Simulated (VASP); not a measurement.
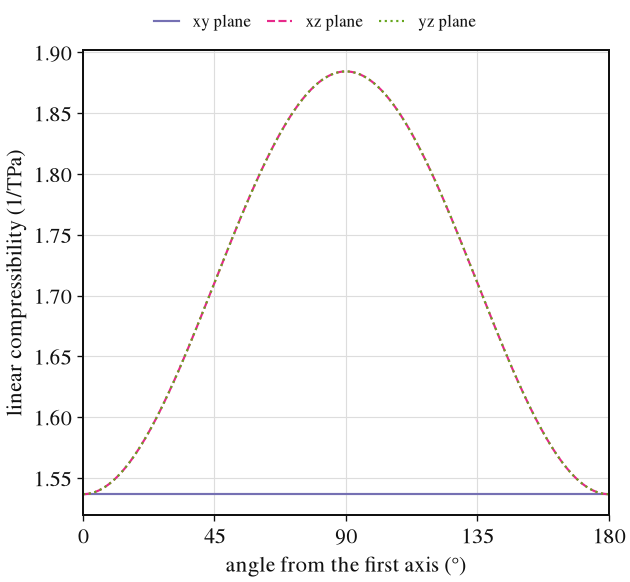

The picture above shows the linear compressibility under hydrostatic pressure as a function of direction in the xy, xz and yz planes for AlN, space group P6_3mc (No. 186).

Structure:
```
CELL_PARAMETERS angstrom
3.11310 0.00000 0.00000
-1.55655 2.69603 0.00000
0.00000 0.00000 4.98181
ATOMIC_POSITIONS crystal
Al 0.33333 0.66667 0.99899
Al 0.66667 0.33333 0.49899
N 0.33333 0.66667 0.38101
N 0.66667 0.33333 0.88101
```

Computed with VASP 6.6.1: plane-wave DFT, no spin polarisation; elastic constants in Voigt order on the axes of the given cell. Level: PBEsol.

```tsv
setting	value
k mesh	18×18×9
occupations	Gaussian
smearing width	0.03 eV
potentials	VASP PAW PBE potentials, recommended
wave cutoff	600 eV
read at	relaxed atoms
```

The cell shown is the relaxed one, at which the result was read.

Q: How much does each axis shrink under pressure?

A: The linear compressibility is 1.54, 1.54 and 1.88 1/TPa along x, y and z.

The computed values:

Stiffness matrix C (GPa), Voigt order:
```csv
,xx,yy,zz,yz,xz,xy
xx,380.8,138.0,107.6,0.0,0.0,0.0
yy,138.0,380.8,107.6,0.0,0.0,0.0
zz,107.6,107.6,355.2,0.0,0.0,0.0
yz,0.0,0.0,0.0,111.3,0.0,0.0
xz,0.0,0.0,0.0,0.0,111.3,0.0
xy,0.0,0.0,0.0,0.0,0.0,121.4
```

Time and hardware: the PBEsol elastic-constant run behind this (4 atoms in its input) took 51 min of wall time on 2 MPI ranks of Intel Xeon Platinum 8259CL (Skylake/Cascade Lake). The command was `mpirun -np 2 vasp_std > vasp.out`. The host was shared with other jobs.
